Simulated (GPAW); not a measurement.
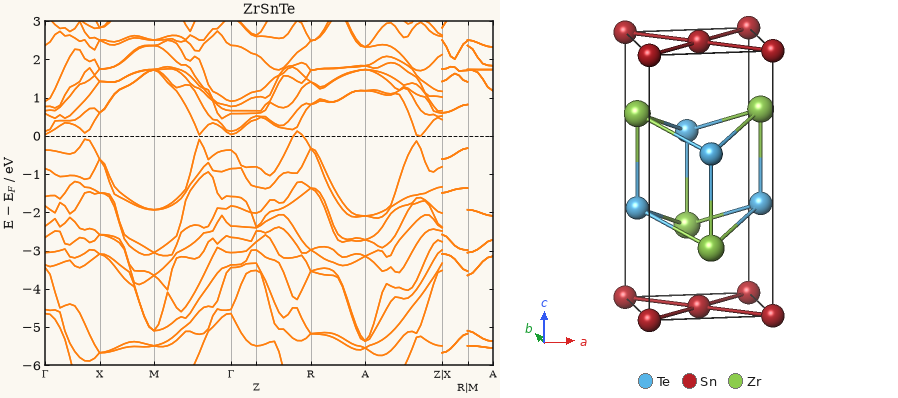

Band structure, beside the structure. Energies are counted from the Fermi level.

System: ZrSnTe, space group P4/nmm (No. 129), 6 atoms in the cell; a = 4.097 Å, c = 8.786 Å (tetragonal axes).

Level of theory: PBEsol, PAW data sets generated in the run's folder for this functional, spin-orbit coupling, no magnetisation, 7×7×3 k mesh, 600 eV cutoff, Fermi-Dirac smearing of 0.05 eV; code GPAW.

> Metal, semiconductor or insulator?

A metal: bands cross the Fermi level along this path.

> Which levels at M lie nearest to the Fermi level?

At M the nearest levels lie 1.93 eV below and 1.73 eV above the Fermi level.

Spin-orbit coupling was added after a scalar SCF, so levels and gaps hold it while energy, forces, pressure and moments don't. This program's spin-orbit splittings come out too wide for heavy elements. The cell is at −4 GPa in this functional. The cell comes from a database of computed structures, and whether it is the stable form of this composition wasn't checked. Bands are joined in order of energy, so crossings between the computed points show as kinks or gaps.

The PBEsol band structure behind this (6 atoms in its input) took 11 min (wall time) on one thread of Arm Neoverse V1. The host was shared with other jobs, which can slow a run.
